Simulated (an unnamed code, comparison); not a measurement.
System: NaAlP₂O₇ (monoclinic pyrophosphate), space group P2_1/c (No. 14).

Computed with the unnamed code: density functional and related methods for the ideal system with static nuclei, beside a published experiment.

- method: LDA
- wave cutoff: 420 eV
- k mesh: 4x4x4

The measurement: powder XRD, Rietveld; powder.

What does the calculation give for the comparison of calculated and measured values of the lattice constant? The cases: a; b; c.

The mean deviation, computed less measured, is −0.080 Å and the mean absolute deviation 0.080 Å; every computed value is too low. The largest miss is that of b: 7.573 computed against 7.704 Å measured. The values, computed (measured): a 7.152 (7.197); b 7.573 (7.704); c 9.252 (9.314).

```csv
value,computed lattice constant (Å),measured
a,7.152,7.197
b,7.573,7.704
c,9.252,9.314
```

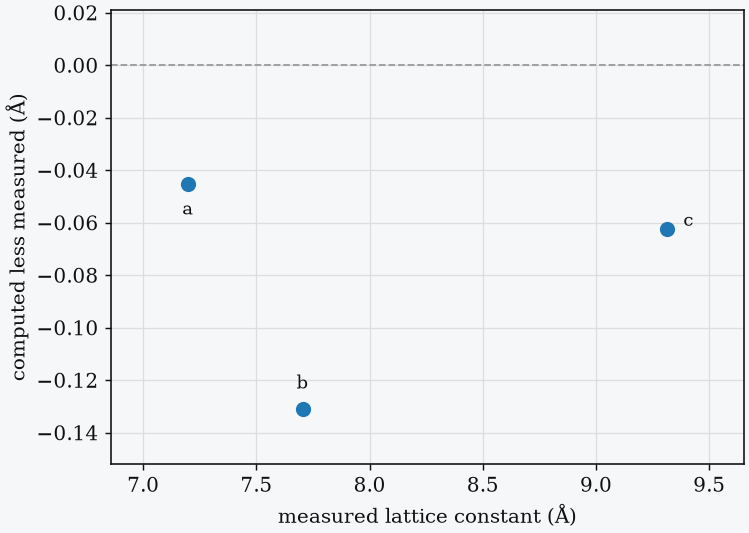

The deviations are plotted against the measured values.

Note: about the measurement of a: mixed-phase sample, about 85 wt% of this phase, with AlPO4 and Al2O3; same cell length in the same P2_1/c setting; measured on a mixed-phase powder, presumably at room temperature, against static nuclei; about the measurement of b: mixed-phase sample, about 85 wt% of this phase, with AlPO4 and Al2O3; same cell length in the same P2_1/c setting; measured on a mixed-phase powder, presumably at room temperature, against static nuclei; about the measurement of c: mixed-phase sample, about 85 wt% of this phase, with AlPO4 and Al2O3; same cell length in the same P2_1/c setting; measured on a mixed-phase powder, presumably at room temperature, against static nuclei.

Notes kept with the whole set of runs made for this paper; some concern runs or levels that aren't shown here:
- Plain PBE (with or without D3, U or spin-orbit coupling) is not among the levels shown.
- r2SCAN is not among the levels shown.

Timing: 5 of the runs behind this (unnamed code; inputs of 44 atoms) took 32 s to 12 min of wall time each (median 4.6 min), on 8 threads of Intel Xeon at 2.7 GHz. Of these: LDA single point, 32 s; LDA cell relaxation (2 runs), 4.6 to 8.4 min each. Launch command: `dft run input.yaml --threads 8 --pin off --max-ram 22528MiB --backend cpu --events-out ev --progress --plain --runs-dir out`. Each time covers all that its run computed. The hosts were shared, so the times are rough. The unnamed code was a development build.
